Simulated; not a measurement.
**Single-point calculation, with input and output: HfS2**

HfS2 (P-3m1, 3 atoms in the cell), computed with DFT, LDA, plane waves, PAW, no spin polarisation.

The structure derives from a Materials Project entry. Some settings of this run were made unusual or wrong on purpose.

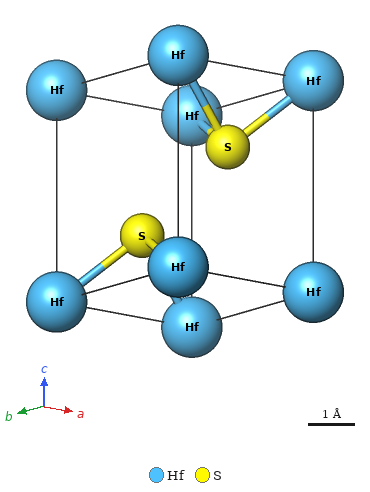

Fig. 1: The input geometry (ball-and-stick view of the cell of the calculation, seen at an oblique angle).

**The input**
```yaml
crystal:
  lattice:
    - [3.2680096314, 0.0, 0.0]
    - [-1.6340048157, 2.8301793606, 0.0]
    - [0.0, 0.0, 5.0835540473]
  atoms:
    - { symbol: Hf, position: [0.0, 0.0, 0.0] }
    - { symbol: S, position: [0.6666666667, 0.3333333333, 0.7016893694] }
    - { symbol: S, position: [0.3333333333, 0.6666666667, 0.2983106306] }
basis:
  ecutwfc: 420
kpoints:
  mp_grid: { grid: [12, 11, 9] }
hamiltonian:
  xc: lda
scf:
  occupations: { method: fermi_dirac, width: 0.15 }
  max_iter: 50
output:
  forces: true
  eigenvalues: true
  stress: true
```

Hardware: 1 thread of Arm Neoverse V1, 24 GiB of memory available, shared host.

Run as:
```bash
dft run input.yaml --threads 1 --pin off --max-ram 3072MiB --backend cpu --events-out ev --progress --plain --runs-dir out
```

**Output**
```
Warning: crystal.symmetry: narrowed to the stabiliser of the k-point mesh — unitary ops 12 → 2; excluded 10 operations that carry a point of the 12×11×9 mesh (shift [0, 0, 0]) off the mesh (the run samples exactly the mesh kpoints.mp_grid names, as under crystal.symmetry.detect: false, and its converged state has the mesh's symmetry, not the crystal's; ε∞, the Born charges and the force constants of a linear response (`dielectric:` by the response, `phonons.method: dfpt`) are averaged over those of the crystal's operations that the state keeps within a tolerance, where `mesh_tensors`, `unaveraged_element` or `gamma_mean_max_change_ev_ang2` stands beside them; a row that `dielectric.field_direction` solves alone is averaged likewise, with nothing beside; a Γ-centred mesh of equal divisions is mapped onto itself by every operation and keeps the whole group, as does a half-shifted one under kpoints.further_shifts: images)
Engine: dft, aarch64-unknown-linux-gnu
Pseudopotentials: kind: paw
Pseudopotential: Hf, paw, valence charge 26, recommended cutoff 420 eV (normal), Hf.paw
Pseudopotential: S, paw, valence charge 6, recommended cutoff 420 eV (normal), S.paw
Functional definition: SPW92
  exchange = slater_x
  correlation = pw_c
Crystal: 3 atoms, lattice volume = 47.018 Å³
Basis set: ecut = 420 eV, 953 PW (Γ)
Bands: 23, of which v1, the nominal top of the filled ones, is band 19 counted from 1 (18 counted from 0)
Symmetry: 2 space group operations
k-points: 595 of 1188
Non-local potential: Hf, projectors of the file, l = 0: 3, l = 1: 2, l = 2: 2, l = 3: 3
Non-local potential: S, projectors of the file, l = 0: 2, l = 1: 2, l = 2: 2
PAW form: soft (Blöchl's): semilocal exchange-correlation on the pseudo side does not see the compensation charge
PAW frozen core: Hf, regenerated for the run's functional, and the local potential with it (the file was generated under x = pbe(κ = 0.804, μ = 0.2195149727645171), c = pbe(β = 0.06672455060314922))
PAW frozen core: S, regenerated for the run's functional, and the local potential with it (the file was generated under x = pbe(κ = 0.804, μ = 0.2195149727645171), c = pbe(β = 0.06672455060314922))
PAW one-centre angular grid: Hf, 590 points (default); XC on 64 Gauss nodes
PAW one-centre angular grid: S, 110 points (default); XC on 64 Gauss nodes
Initial density: superposition of atomic densities (neutral atoms: chi_scale 0, normalization atom), corrected by the library's trained network
Initial wavefunctions: pseudopotential atomic-orbital guess
Functional: x = slater, c = lda
SCF iter   1: F=—  HF=-17219.816413 eV  |F-HF|=—  |Δ(HF+E_count)|=         —  Δρ=7.48e-3  dr2=3.24e-2  ethr=1.77e-3  ⟨swp⟩=5.0  Hψ=57799  notcnv=0
preconditioner: auto → Kerker (q_TF=auto, 2.633 Å⁻¹)  [metal: Δε(μ)=0.008 eV  Ē_g=15.762 eV  σ=0.150 eV  W_gap=0.01  n_scr=22 (ndim 8)  ℏωp=32.5 eV  f_vac=0.001  D(μ)=0.56/eV (n_scr^D=2)]
SCF iter   2: F=—  HF=-17219.810167 eV  |F-HF|=—  |Δ(HF+E_count)|=   6.25e-3  Δρ=4.01e-3  dr2=7.14e-3  ethr=8.53e-5  ⟨swp⟩=1.0  Hψ=18463  notcnv=0
SCF iter   3: F=—  HF=-17219.808787 eV  |F-HF|=—  |Δ(HF+E_count)|=   1.38e-3  Δρ=8.65e-4  dr2=3.33e-4  ethr=1.88e-5  ⟨swp⟩=2.1  Hψ=21613  notcnv=0
SCF iter   4: F=—  HF=-17219.808424 eV  |F-HF|=—  |Δ(HF+E_count)|=   3.63e-4  Δρ=4.23e-4  dr2=5.32e-5  ethr=8.76e-7  ⟨swp⟩=2.0  Hψ=25050  notcnv=0
SCF iter   5: F=—  HF=-17219.808419 eV  |F-HF|=—  |Δ(HF+E_count)|=   5.65e-6  Δρ=9.21e-5  dr2=5.11e-6  ethr=1.40e-7  ⟨swp⟩=2.0  Hψ=22653  notcnv=0
SCF iter   6: F=—  HF=-17219.808418 eV  |F-HF|=—  |Δ(HF+E_count)|=   5.15e-7  Δρ=2.66e-5  dr2=6.44e-7  ethr=1.35e-8  ⟨swp⟩=1.2  Hψ=14224  notcnv=0
SCF iter   7: F=-17219.808418 eV  HF=-17219.808418 eV  |F-HF|=1.93e-8  |Δ(HF+E_count)|=   7.36e-8  Δρ=6.97e-6  dr2=2.77e-8  ethr=2.63e-10  ⟨swp⟩=4.9  Hψ=54425  notcnv=0
SCF 1 converged in 7 iterations: F = -17219.808418 eV  dr2 = 2.77e-8
  greatest PAW one-centre occupation: 0.998 electrons in one spin orbital (limit 2), on the Hf atom at site 0 (counted from 0), in its partial waves of l = 3
SCF converged after 7 iterations
Free energy (F): -17219.808418 eV
Harris-Foulkes:  -17219.808418 eV  (|F-HF|=1.93e-8)
Internal energy: -17219.767724 eV  (E = F + TS)
E sigma→0 (E₀):  -17219.788071 eV
Entropy (-TS):   -0.040694 eV (-13.565 meV/atom)
Fermi energy:    15.378891 eV
--- Per-component energies (eV) ---
  E_band       = 26.747176
  E_kinetic    = 654.381103
  E_local      = -6809.788775  (includes V_loc(G=0)·N_el)
  E_nonlocal   = -1171.335613
  E_hartree    = 3202.792479
  E_xc         = -496.959531
  E_vxc        = -450.961825  (∫ρ·V_xc dr)
  E_paw        = -7825.891293  (= ΣΔE_a)
  E_vpaw       = 1398.866585  (= ΣTr[D̂ρ^β])
  E_aug_tail   = 0.000001  (compensation charges beyond the density's cutoff)
  E_ewald      = -4775.729732
  E_core_change = 2.763638  (= ΣΔE_core)
  E_smearing   = -0.040694  (= −TS)
  E_closure    = -0.000000  (closes the sum)
  Σ components = -17219.808418   (vs F -17219.808418, Δ=0.00e0)
--- Forces (eV/Å), atoms counted from 1 ---
  atom   1  Hf     0.00000000     0.00000000     0.00000000
  atom   2  S     -0.00336637     0.00051619     0.00116541
  atom   3  S      0.00336637    -0.00051619    -0.00116541
  max |Σ_I F_I| component: 0.00e0 eV/Å
--- Stress (GPa, compression-positive) ---
       25.026461      -0.062259       0.036876
       -0.062259      24.986463      -0.018133
        0.036876      -0.018133      25.020047
  P = ⅓ Tr σ = 25.0110 GPa (250.110 kbar)
--- Band table (eV; the first three rows and the last of 595) ---
  k-point 0: bands = ["-46.0592", "-14.9955", "-14.6685", "-14.6684", "-0.0538", "3.3219", "3.9598", "3.9624", "3.9626", "4.0089", "4.0091", "4.0175", "4.2768", "8.0532", "12.2561", "12.2568", "15.6358", "15.6362", "16.3000", "16.8527", "17.3216", "17.3224", "19.6667"]
  k-point 1: bands = ["-46.0592", "-14.9963", "-14.6684", "-14.6684", "0.0183", "3.1977", "3.9589", "3.9624", "3.9625", "4.0090", "4.0091", "4.0175", "4.1843", "8.3309", "12.2852", "12.2859", "15.5103", "15.5108", "15.5778", "17.2897", "17.2906", "17.3193", "19.8802"]
  k-point 2: bands = ["-46.0592", "-14.9983", "-14.6684", "-14.6683", "0.2306", "2.8121", "3.9553", "3.9622", "3.9623", "4.0091", "4.0093", "4.0175", "4.0526", "9.0350", "12.3645", "12.3652", "14.4997", "15.2192", "15.2198", "17.2067", "17.2075", "17.6897", "20.4354"]
  k-point 594: bands = ["-46.0279", "-15.2578", "-14.8582", "-14.8086", "2.3255", "2.9615", "3.9573", "3.9675", "3.9865", "3.9914", "4.0113", "4.0124", "4.1572", "8.4828", "10.2876", "12.1743", "12.5501", "12.7437", "13.3404", "15.6245", "20.3916", "21.1097", "21.3076"]
```

**Outcome**

- outcome: converged
- space group (tolerance 0.01 Å): P-3m1 (164)
- electrons treated: 38
- free energy: −17219.8084 eV
- Fermi energy: 15.379 eV
- gap on the k-point mesh: none (metallic)
- pressure: 25.01 GPa
- largest force (length of the vector): 0.004 eV/Å
- wall time: 30 s
- peak memory: 0.7 GiB

A setting was made wrong on purpose: a mesh that breaks the symmetry (`kpoints.mp_grid.grid`). It hardly changed the energy here: the run converged to that of the sound run within 1 meV per atom. Results for this metal are sensitive to the k-point mesh. Warnings of the run: the k-point mesh lowers the symmetry that the run can use.
